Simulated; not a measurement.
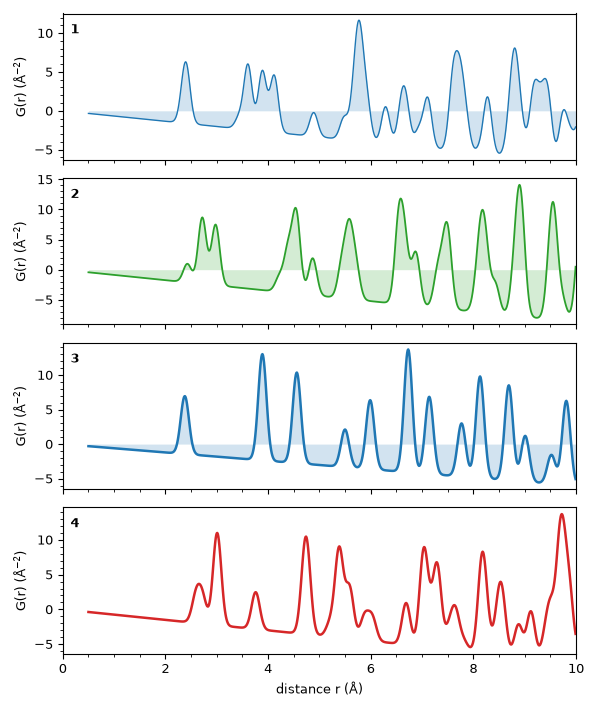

Simulated neutron pair distribution function, G(r) = R(r)/r − 4πρ₀r, summed over the atomic distances of the structure with each pair weighted by the product of the tabulated coherent neutron scattering lengths (natural isotope mix where the element has one); every distance is a Gaussian of σ = 0.08 Å. No termination ripples are included.

Candidate structures:

A. 
```cif
data_structure
_symmetry_space_group_name_H-M 'P 1'
_symmetry_Int_Tables_number 1
_cell_length_a 6.6864
_cell_length_b 6.6864
_cell_length_c 6.6864
_cell_angle_alpha 90.000
_cell_angle_beta 90.000
_cell_angle_gamma 90.000
_cell_volume 298.94
loop_
_atom_site_label
_atom_site_type_symbol
_atom_site_fract_x
_atom_site_fract_y
_atom_site_fract_z
_atom_site_occupancy
Si1 Si 0.10132 0.10132 0.10132 1
Si2 Si 0.89868 0.39868 0.10132 1
Si3 Si 0.10132 0.89868 0.39868 1
Si4 Si 0.39868 0.10132 0.89868 1
Si5 Si 0.39868 0.39868 0.39868 1
Si6 Si 0.10132 0.60132 0.89868 1
Si7 Si 0.89868 0.10132 0.60132 1
Si8 Si 0.60132 0.89868 0.10132 1
Si9 Si 0.60132 0.60132 0.60132 1
Si10 Si 0.39868 0.89868 0.60132 1
Si11 Si 0.60132 0.39868 0.89868 1
Si12 Si 0.89868 0.60132 0.39868 1
Si13 Si 0.89868 0.89868 0.89868 1
Si14 Si 0.60132 0.10132 0.39868 1
Si15 Si 0.39868 0.60132 0.10132 1
Si16 Si 0.10132 0.39868 0.60132 1
```

B. 
Space group P6/mmm (No. 191). a = 4.705 Å, b = 4.705 Å, c = 2.605 Å, α = 90.00°, β = 90.00°, γ = 120.00°
```csv
atom,site,symmetry,x,y,z
Si,1a,6/mmm,0.0000,0.0000,0.0000
Si,2d,-6m2,0.3333,0.6667,0.5000
```

C. 
```cif
data_structure
_symmetry_space_group_name_H-M 'P 1'
_symmetry_Int_Tables_number 1
_cell_length_a 5.4951
_cell_length_b 5.4951
_cell_length_c 5.4951
_cell_angle_alpha 90.000
_cell_angle_beta 90.000
_cell_angle_gamma 90.000
_cell_volume 165.93
loop_
_atom_site_label
_atom_site_type_symbol
_atom_site_fract_x
_atom_site_fract_y
_atom_site_fract_z
_atom_site_occupancy
Si1 Si 0.50000 0.00000 0.50000 1
Si2 Si 0.25000 0.25000 0.25000 1
Si3 Si 0.50000 0.50000 0.00000 1
Si4 Si 0.25000 0.75000 0.75000 1
Si5 Si 0.00000 0.00000 0.00000 1
Si6 Si 0.75000 0.25000 0.75000 1
Si7 Si 0.00000 0.50000 0.50000 1
Si8 Si 0.75000 0.75000 0.25000 1
```

D. 
```cif
data_structure
_symmetry_space_group_name_H-M 'P 1'
_symmetry_Int_Tables_number 1
_cell_length_a 4.8677
_cell_length_b 4.8677
_cell_length_c 4.8677
_cell_angle_alpha 90.000
_cell_angle_beta 90.000
_cell_angle_gamma 90.000
_cell_volume 115.34
loop_
_atom_site_label
_atom_site_type_symbol
_atom_site_fract_x
_atom_site_fract_y
_atom_site_fract_z
_atom_site_occupancy
Si1 Si 0.00000 0.00000 0.00000 1
Si2 Si 0.50000 0.50000 0.50000 1
Si3 Si 0.25000 0.00000 0.50000 1
Si4 Si 0.75000 0.00000 0.50000 1
Si5 Si 0.50000 0.25000 0.00000 1
Si6 Si 0.50000 0.75000 0.00000 1
Si7 Si 0.00000 0.50000 0.25000 1
Si8 Si 0.00000 0.50000 0.75000 1
```

Origins: A, the end point of a relaxation with DFT, revPBE, plane waves (420 eV) with PAW, scalar-relativistic; B, the end point of a relaxation with DFT, BLYP, plane waves (420 eV) with PAW, scalar-relativistic; the starting structure was generated, so it need not be a known form of this composition; C, coordinates from a relaxation with the program, DFT, revPBE, plane waves (420 eV) with PAW, scalar-relativistic; D, the input geometry of an electronic-structure calculation (not necessarily at equilibrium); the starting structure was generated, so it need not be a known form of this composition.

Which PDF belongs to which candidate?

curve 1 is A (Si, first clear peaks at 2.39 Å (Si–Si) and 3.61 Å (Si–Si)); curve 2 is D (Si, first clear peaks at 2.43 Å (Si–Si) and 2.72 Å (Si–Si)); curve 3 is C (Si, first clear peaks at 2.38 Å (Si–Si) and 3.89 Å (Si–Si)); curve 4 is B (Si, first clear peaks at 2.65 Å (Si–Si) and 3.01 Å (Si–Si)).

Timing: 4 timed runs behind this (inputs of 2 to 8 atoms) needed 0.97 to 12 s of wall time each, on 2 to 4 threads of Arm Neoverse N1 or Arm Neoverse V1 (where recorded). For example: revPBE relaxation (2 runs, 2 to 8 atoms), 1.7 to 4.1 s each on 4 threads; BLYP relaxation (3 atoms), 12 s on 2 threads. The times give a sense of scale, and aren't a controlled comparison. Some hosts were shared, so the times are rough. The program was a development build.
